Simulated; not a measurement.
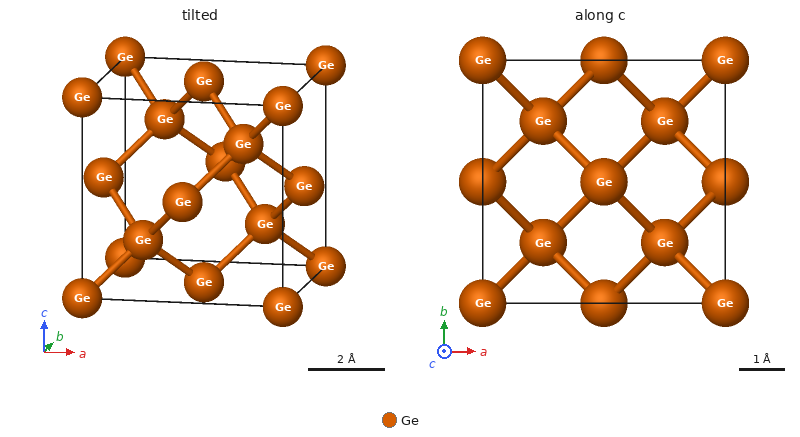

We look at a ball-and-stick model of the crystal slightly off an axis and along the c axis. The box is the conventional unit cell; atoms on or close to its faces, edges and corners are drawn wherever they repeat.

Ge, space group Fd-3m (No. 227), a = 5.44 Å, b = 5.44 Å, c = 5.44 Å, α = 90.00°, β = 90.00°, γ = 90.00°.

Setup: DFT PBEsol, scalar-relativistic, plane waves, PAW; plane waves up to 420 eV, k-points about 0.14 Å⁻¹ apart, Gaussian smearing of 0.1 eV, no spin polarisation.

What does the calculation say: metal or gapped?

A semiconductor at this level, with a gap of 0.30 eV on the k-mesh (the true edges may lie between mesh points, so the gap can be somewhat smaller).

What is the pressure at this volume?

The computed pressure is 11.7 GPa (compressed: it would expand).

The structure comes from a structure based on an entry of the Crystallography Open Database. The cell was then strained or its atoms displaced on purpose. The program was used for an electronic-structure calculation on it.

At this level of theory the cell isn't at rest (compressed, at 12 GPa), so its distances can differ from those at equilibrium, the more so the softer the solid.

Cost: the PBEsol single point behind this (2 atoms in its input) needed 5.4 s of wall time on one thread of Intel Xeon Platinum 8259CL (Skylake/Cascade Lake), with a peak memory of 0.4 GiB. Launch command: `dft run input.yaml --threads 1 --pin off --max-ram 2560MiB --backend cpu --events-out ev --progress --plain --runs-dir out`. The host was shared, and the program was a development build.
